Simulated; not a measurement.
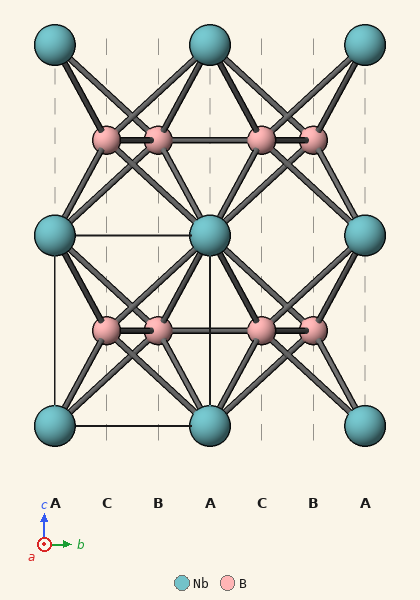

The picture looks along a close-packed row of the hexagonal mesh; c points upwards. The dashed lines mark the three columns A (0, 0), B (1/3, 2/3) and C (2/3, 1/3). The sequence starts with the first layer at or above the cell's origin.

NbB₂. Coordinates: the geometry relaxed with DFT PBEsol, scalar-relativistic, plane waves, PAW.

Read off the stacking sequence over one period.

Nb(A) – B(B)+B(C) (two layers in 3.29 Å).

Heights of the layers:

| layer | atoms (column) | height (Å) | to next (Å) |
| --- | --- | --- | --- |
| 1 | Nb(A) | 0.00 | 1.65 |
| 2 | B(B)+B(C) | 1.65 | 1.65 |

Cost: the PBEsol elastic-constant run behind this (3 atoms in its input) took 3.8 min on one thread of Arm Neoverse V2, with a peak memory of 0.68 GiB. The host was shared with other jobs. The program was a development build.
